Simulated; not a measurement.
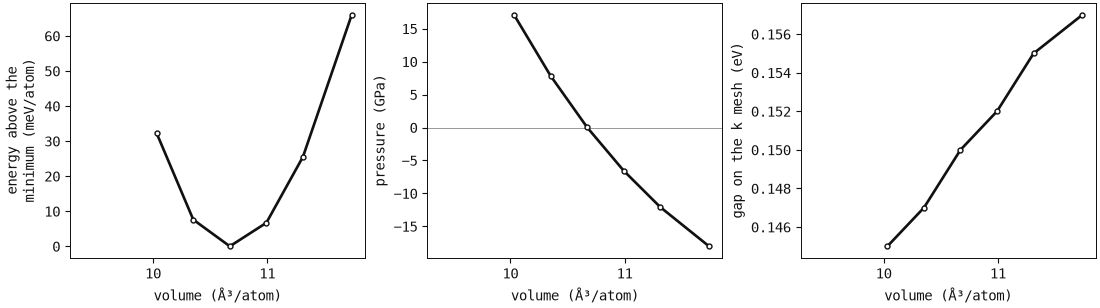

The picture above shows the energy above the minimum, pressure and gap on the k mesh against volume for FeSi, space group P2_13 (No. 198).

Cell as given: a = 4.403 Å, b = 4.403 Å, c = 4.403 Å, α = 90.00°, β = 90.00°, γ = 90.00°; 8 atoms.

Method: third-order Birch-Murnaghan fit to density functional energies at scaled volumes of the given relaxed cell, shape and atoms relaxed at each volume (as far as symmetry leaves them free); energies count from the fitted minimum; plane waves with PAW datasets, Γ-centred k mesh. Level: PBEsol, no spin polarisation.

wave cutoff 420 eV; k mesh 8×8×8; occupations Gaussian; smearing width 0.01 eV.

The points at volume 9.391 Å³/atom and 9.711 Å³/atom are left out of the plot. What values does the calculation give there?

| volume (Å³/atom) | energy above the minimum (meV/atom) | pressure (GPa) | gap on the k mesh (eV) |
| --- | --- | --- | --- |
| 9.391 | 145.8 | 41.04 | 0.140 |
| 9.711 | 77.1 | 28.07 | 0.143 |

Limits of the calculation: a crossing between the sampled k points may be missed; run without spin, though Fe often carries a moment.

Wall times with 8 atoms in the input, where recorded: PBEsol relaxation (7 runs), 28 to 34 s each; PBEsol cell relaxation, 40 s. They ran on 2 threads of Intel Xeon Platinum 8488C (Sapphire Rapids). Each time covers all that its run computed. The hosts were shared with other jobs. The program was a development build.
